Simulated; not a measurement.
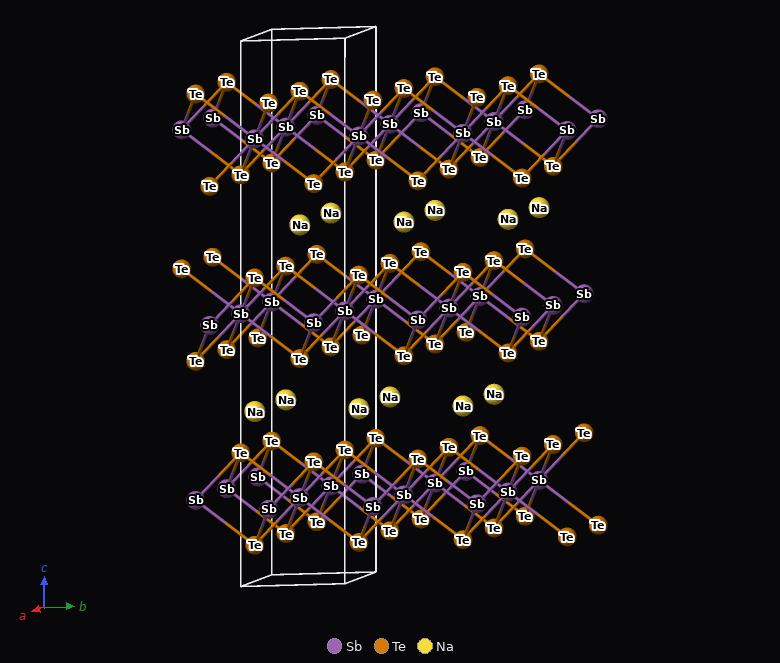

System NaSbTe₂ (space group R-3m, No. 166); source of the atomic positions: the geometry relaxed with DFT LDA, scalar-relativistic, plane waves, PAW.

Bonds are taken as Sb–Te below 3.4 Å; Na is left out of the net, as the electropositive filling of the structure; no other contact counts. The graph is simplified in the usual way: terminal and isolated atoms are pruned, two-connected atoms become edges.

What kind of net remains, and which atoms are its nodes?

Answer. A binodal (3,6)-connected, two-periodic (layers) net: Te is a 3-connected node; Sb is a 6-connected node, in the ratio 2:1.

Name the underlying net.

Answer. It is the kgd net, known from the layers of CdI2 (1T type).

How do the layers lie?

Answer. The layers lie parallel to (001).

Give the first ten terms of the coordination sequence (nodes one, two, three … edges away).

Answer. Te: 3, 12, 9, 24, 15, 36, 21, 48, 27, 60; Sb: 6, 6, 18, 12, 30, 18, 42, 24, 54, 30.

Time and hardware: the LDA cell relaxation behind this (4 atoms in its input) took 1.8 min of wall time on one thread of Arm Neoverse V2. The host was shared, so the time is rough. The program was a development build.
